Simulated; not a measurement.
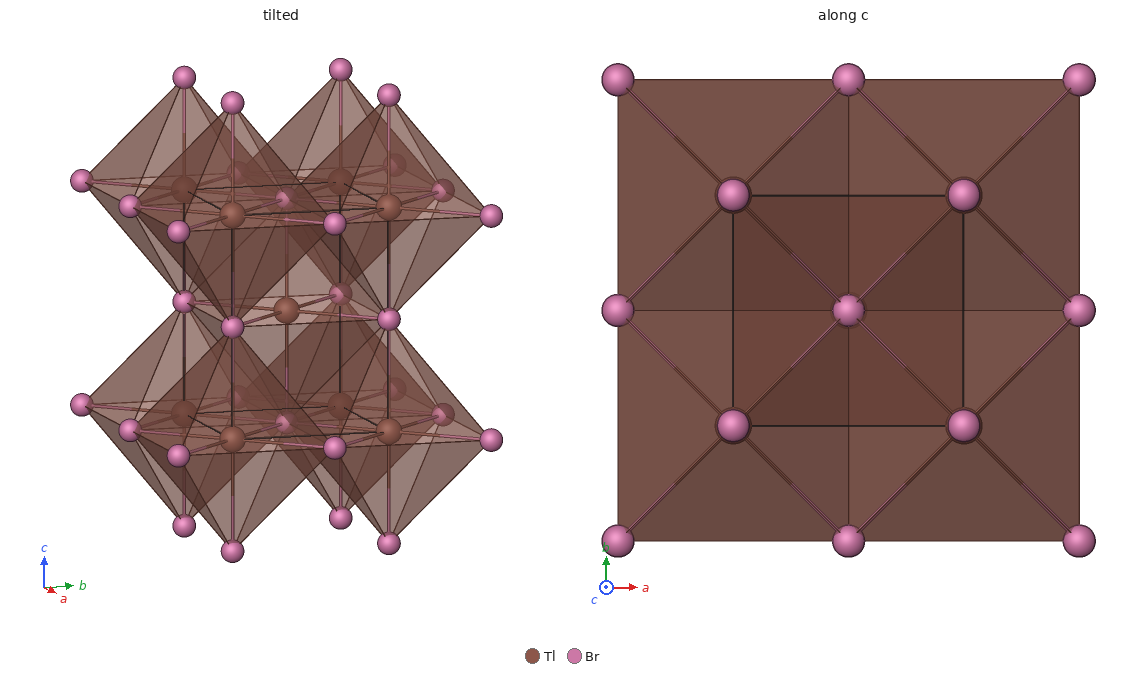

Structure drawing (polyhedral), viewed slightly off an axis and along the c axis. The wireframe shows the conventional unit cell. Some atoms of the next cells are drawn as well.

TlBr, space group I4/mmm (No. 139), a = 4.759 Å, b = 4.759 Å, c = 6.603 Å, α = 90.00°, β = 90.00°, γ = 90.00°. It goes back to a structure listed in the Materials Project. The cell was then strained or its atoms displaced on purpose. It went into a calculation with the program.

This one geometry was computed with an electronic-structure code (DFT, plane waves, PAW) at three levels of theory: HSE06, PBE and r2SCAN.

### How does the band gap change with the level of theory?

PBE: a gap of 2.17 eV, direct; r2SCAN: a gap of 2.51 eV, direct; HSE06: a gap of 2.87 eV, direct.

### Collect the results in a table.

| level | cutoff (eV) | k-mesh of the run's cell | gap (eV) | pressure (GPa) |
| --- | --- | --- | --- | --- |
| HSE06 | 420 | 4×4×4 | 2.87 | 0.6 |
| PBE | 420 | 6×6×6 | 2.17 | 0.7 |
| r2SCAN | 500 | 6×6×6 | 2.51 | 0.0 |

Gaps are taken on the k-mesh, the band path or extra points of each run.

Wall time of the runs with 2 atoms in the input: PBE single point, 0.54 s; r2SCAN single point, 1.1 s; HSE06 single point, 9.2 s. They ran on 4 threads of Intel Xeon 6975P-C (Granite Rapids). This isn't a like-for-like benchmark. The hosts were shared with other jobs. The program was a development build.
